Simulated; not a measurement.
```xyz
2
Lattice="2.4720 0.0000 0.0000 -1.2360 2.1408 0.0000 0.0000 0.0000 4.0211" Properties=species:S:1:pos:R:3 pbc="T T T"
Co    1.2360    0.7136    3.0159
Co    0.0000    1.4272    1.0053
```

Space group P6₃/mmc; a cell that goes back to a database of computed crystals (as listed there, or changed since), not necessarily the ambient phase; computed pressure about 5 GPa in this cell; spin-polarised.

Computed with Kohn-Sham DFT of a periodic cell, PBE, built-in PAW.

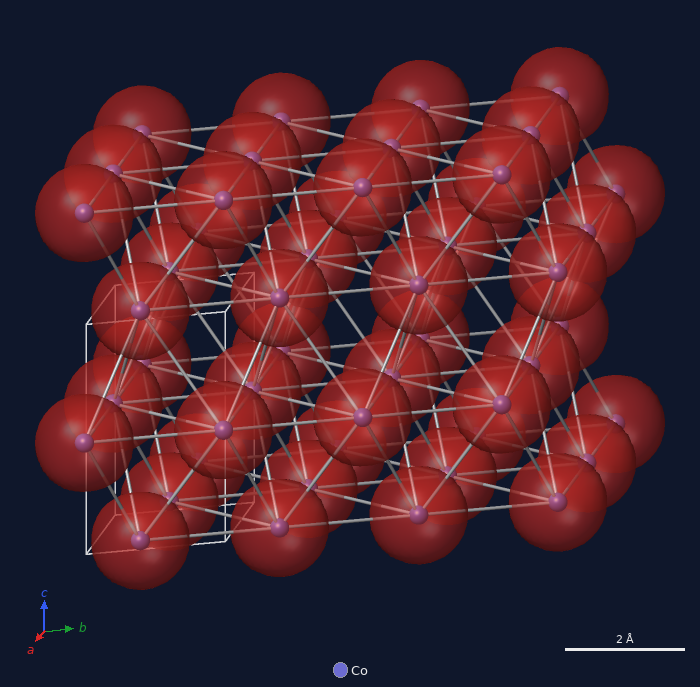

Co. Isosurface of the magnetisation density (up minus down) at +0.1 e/Å³ (red), seen slightly off an axis. Sticks mark near contacts.

Core electrons are frozen (PAW), and the valence fields are smoothed inside the atomic spheres.

**Where is the spin, and how is it ordered?**

The largest spin moments sit on Co: +1.7 μB (×2) in one cell of 2 atoms: parallel main moments (a ferromagnetic arrangement) in this solution. The cell of the calculation (2 atoms) carries 3.3 μB of net spin moment.

The PBE single point behind this (2 atoms in its input) took 3.3 s of wall time on 2 threads of Arm Neoverse V1, with a peak memory of 0.33 GiB. The host was shared, so the time is rough. The program was a development build.
